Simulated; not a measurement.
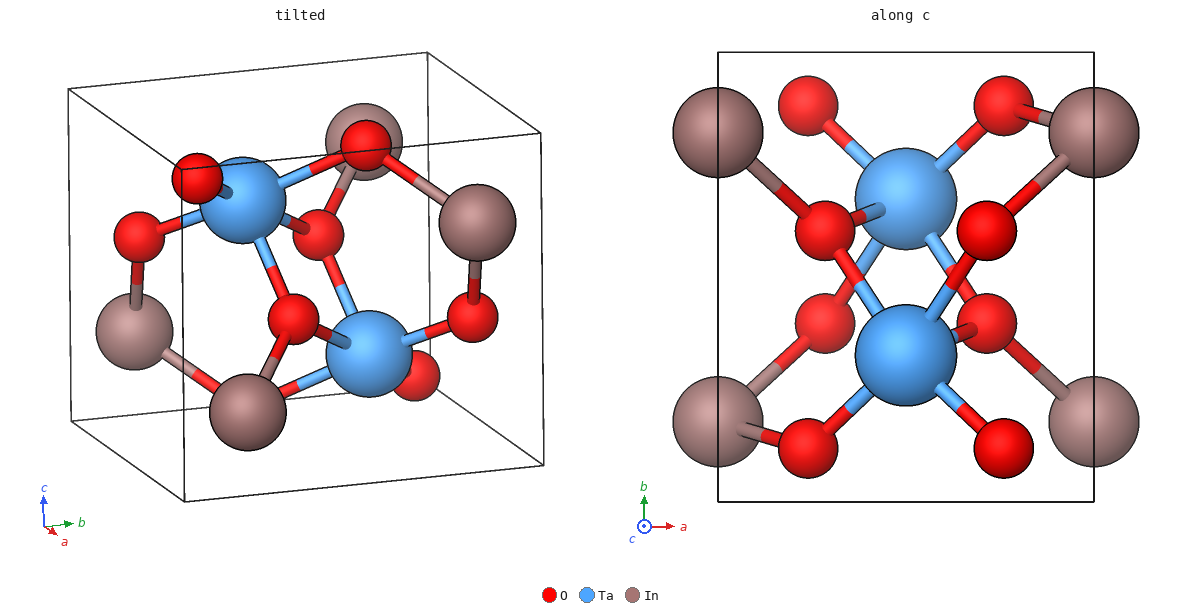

View slightly off an axis and along the c axis, drawn as a ball-and-stick model. The lines enclose the conventional unit cell; boundary atoms appear with their images.

The lattice constants are a = 4.85 Å, b = 5.80 Å, c = 5.18 Å, α = 90.00°, β = 91.43°, γ = 90.00°.

Bonding distances used: In–O up to 2.69 Å, O–Ta up to 2.45 Å (cut-off distances).

**Formula?**

TaInO₄. The cell holds 2 Ta, 2 In, 8 O, counting shared atoms by their share.

**State the space group and its number.**

P2/c (No. 13), with O on 4g, O on 4g, Ta on 2f and In on 2e.

**Does the bonding give isolated units, chains, sheets or a framework?**

The bonds build a three-dimensional framework.

The picture shows a measured structure from the Crystallography Open Database, scaled to 101.2 % of the listed volume; the geometry isn't optimised. It went into a calculation with the program.

At this level of theory the cell isn't at rest (compressed, at 5 GPa), so its distances can differ from those at equilibrium, the more so the softer the solid.

The run behind this (12 atoms in its input) took 2.5 min of wall time on one thread (processor not recorded). The program was a development build.
